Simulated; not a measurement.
## Single-point calculation of B$_{5}$N$_{5}$O (part 1 of 3)

System: B$_{5}$N$_{5}$O (slab, 11 atoms in the cell).
Method: DFT PBE+D3(BJ), scalar-relativistic, plane waves, PAW, spin-polarised.

The structure derives from an entry of the Crystallography Open Database. It belongs to a series of runs on one base structure; here: O lifted by +3.00 A from its best place.

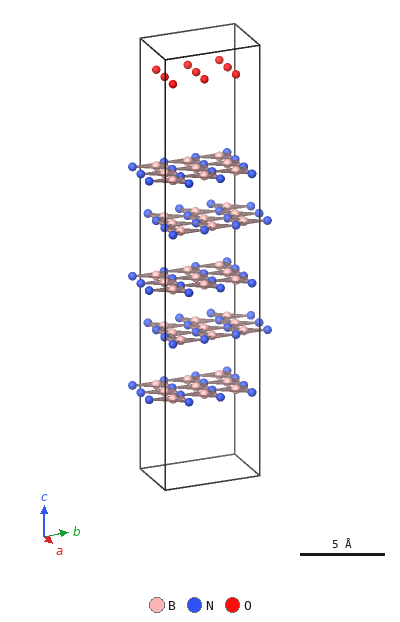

The structure as given in the input (polyhedral view of the 3 × 3 repeat of the cell, with the vacuum cut short, seen slightly off an axis; polyhedra are completed across the faces of the cell). An atom can appear more than once, as a periodic image.

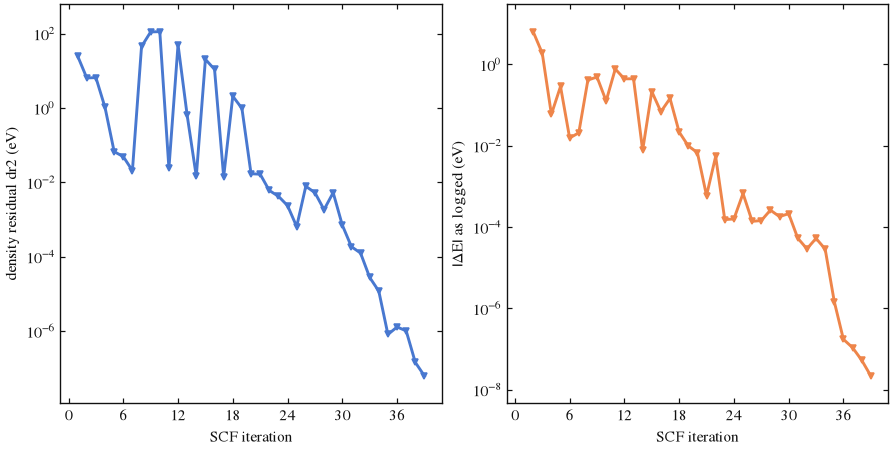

Convergence of the self-consistent field: density residual dr2 and size of the energy change against the SCF iteration. The residual falls unevenly and jumps up by a factor of two or more 7 times on the way down.

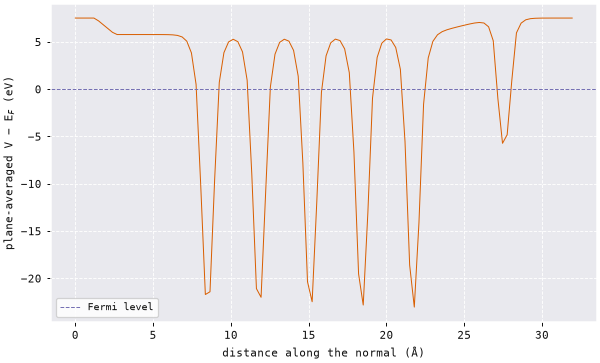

Plane average of the electrostatic potential energy of an electron across the cell, from the Fermi level. The vacuum level lies 7.50 eV above the Fermi level on the upper side and 5.76 eV on the lower.

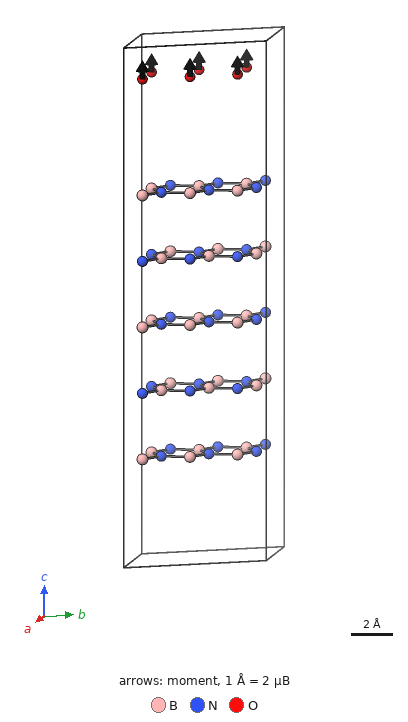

Magnetic moments of the sites as black arrows (ball-and-stick view of the 2 × 3 repeat of the cell, with the vacuum cut short, seen slightly off an axis); small moments hardly show. The run is collinear, so the axis drawn is arbitrary. Site moments: O11 (1.91 μB). They are counted near the atoms and needn't add up to the moment of the cell. Atoms are counted from 1 in the order of the input.

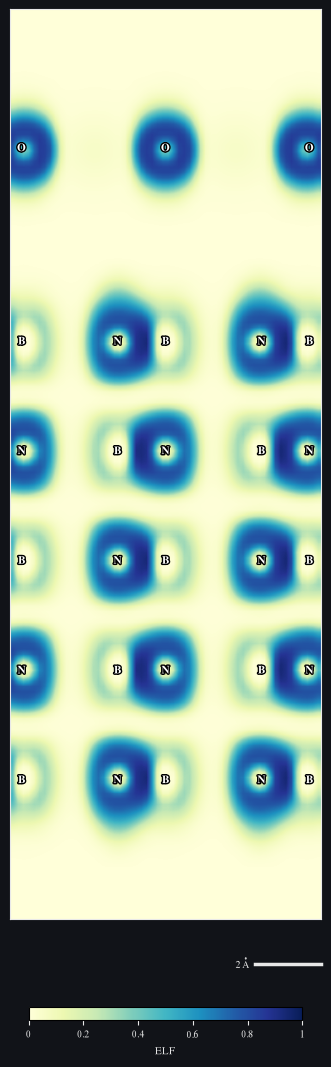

Electron localisation function on the (110) plane of the calculation cell, a cut from vacuum to vacuum. Atoms in the plane: B, N and O. B–N (1.45 Å): the ELF peaks at about 0.95 between the atoms, which marks a shared but strongly polarised pair. The fields are those of the smooth PAW valence density.

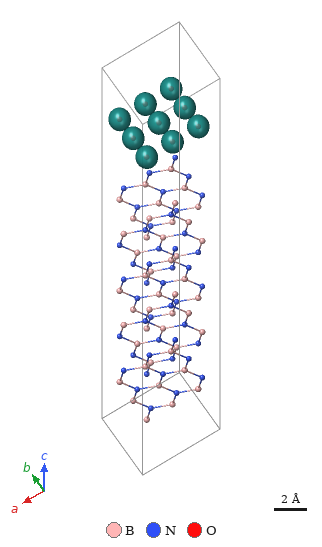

Isosurface of the magnetisation density (up minus down) at +0.3 e/Å³ (teal), seen at an oblique angle. Sticks mark near contacts. The largest spin moments sit on O: +1.9 μB in one cell of 11 atoms. The cell of the calculation (11 atoms) carries 2.0 μB net.

The input that produced these results follows, with the program's output.

Input file
```yaml
crystal:
  lattice:
    - [2.5064382241, 0.0, 0.0]
    - [-1.253219112, 2.1706391751, 0.0]
    - [0.0, 0.0, 32.2336900623]
  atoms:
    - { symbol: B, position: [0.6666666667, 0.3333333333, 0.2636992533] }
    - { symbol: "N", position: [0.3333333333, 0.6666666667, 0.2636992533] }
    - { symbol: B, position: [0.3333333333, 0.6666666667, 0.3663379059] }
    - { symbol: "N", position: [0.6666666667, 0.3333333333, 0.3663379059] }
    - { symbol: B, position: [0.6666666667, 0.3333333333, 0.4689765584] }
    - { symbol: "N", position: [0.3333333333, 0.6666666667, 0.4689765584] }
    - { symbol: B, position: [0.3333333333, 0.6666666667, 0.571615211] }
    - { symbol: "N", position: [0.6666666667, 0.3333333333, 0.571615211] }
    - { symbol: B, position: [0.6666666667, 0.3333333333, 0.6742538636] }
    - { symbol: "N", position: [0.3333333333, 0.6666666667, 0.6742538636] }
    - { symbol: O, position: [0.6666666667, 0.3333333333, 0.8551926981], spin: 2.0 }
basis:
  ecutwfc: 420
kpoints:
  mp_grid: { grid: [12, 12, 1] }
hamiltonian:
  xc: pbe
  dispersion: d3bj
scf:
  occupations: { method: gaussian, width: 0.05 }
output:
  forces: true
  stress: true
  eigenvalues: true
  populations: true
  write_density: true
  write_potential: true
  elf: true
  volumetric_format: npy
magnetization:
  spin_polarized: true
efield:
  axis: 3
  dipole_correction: true
  ramp_width: 0.04
```

Command:
```bash
dft run input.yaml --threads 2 --pin off --max-ram 5120MiB --backend cpu --events-out ev --progress --plain --runs-dir out
```

The program's output
```
Engine: dft, x86_64-unknown-linux-gnu
Pseudopotentials: kind: paw
Pseudopotential: B, paw, valence charge 3, recommended cutoff 420 eV (normal), B.paw
Pseudopotential: N, paw, valence charge 5, recommended cutoff 420 eV (normal), N.paw
Pseudopotential: O, paw, valence charge 6, recommended cutoff 420 eV (normal), O.paw
Functional definition: PBE
  parameter kappa = 0.804
  parameter beta = 0.06672455060314922
  exchange = pbe_x(kappa = kappa, mu = beta*pi^2/3)
  correlation = pbe_c(beta = beta)
Crystal: 11 atoms, lattice volume = 175.370 Å³
Basis set: ecut = 420 eV, 3389 PW (Γ), exchange–correlation on 36×36×432 points (8 copies of the dense FFT grid, shifted against one another)
Bands: 35, of which v1, the nominal top of the filled ones, is band 23 counted from 1 (22 counted from 0)
Symmetry: 6 space group operations
k-points: 19 of 144 (time reversal used)
Non-local potential: B, projectors of the file, l = 0: 2, l = 1: 2, l = 2: 1
Non-local potential: N, projectors of the file, l = 0: 2, l = 1: 2, l = 2: 1
Non-local potential: O, projectors of the file, l = 0: 2, l = 1: 2, l = 2: 1
PAW form: soft (Blöchl's): semilocal exchange-correlation on the pseudo side does not see the compensation charge
PAW one-centre angular grid: B, 110 points (default); XC on 64 Gauss nodes
PAW one-centre angular grid: N, 110 points (default); XC on 64 Gauss nodes
PAW one-centre angular grid: O, 110 points (default); XC on 64 Gauss nodes
Starting moments: Σ|m| = 2 μB on 1 of 11 sites
Initial wavefunctions: pseudopotential atomic-orbital guess
Functional: x = pbe(κ = 0.804, μ = 0.2195149727645171), c = pbe(β = 0.06672455060314922)
```

Time and hardware: the PBE+D3(BJ) single point behind this (11 atoms in its input) needed 23 s (wall time) on 2 threads of AMD EPYC 7R43 (Zen 3), with a peak memory of 0.56 GiB. The host was shared with other jobs. The program was a development build.
